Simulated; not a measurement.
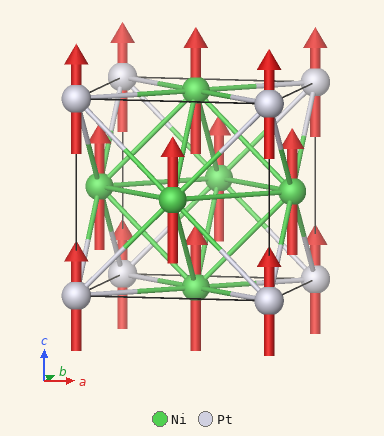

Crystal structure, ball-and-stick style, seen slightly off an axis. The wireframe shows the simulation cell. Arrows are the site magnetic moments above 0.25 μB; longer means larger, and red and blue are up and down (without spin-orbit coupling the axis itself is arbitrary).

This is the state reached for Ni3Pt. Electronic-structure method: DFT PBE, scalar-relativistic, plane waves, PAW. Parameters: a kinetic-energy cutoff of 420 eV, Brillouin-zone sampling on a 12×12×12 mesh, Gaussian smearing of 0.1 eV, collinear spins.

> What is the magnetic arrangement?

Ferromagnetic (within this cell). Site moments: 3 Ni +0.8 μB and 1 Pt +0.4 μB. The net spin moment of the whole cell is 2.5 μB.

The cell started as a structure listed in the Materials Project. Atoms and cell were optimised with DFT PBE, scalar-relativistic, plane waves, PAW.

The PBE cell relaxation behind this (4 atoms in its input) took 95 s (wall time) on one thread of Arm Neoverse V1, with a peak memory of 0.56 GiB. The host was shared, and the program was a development build.
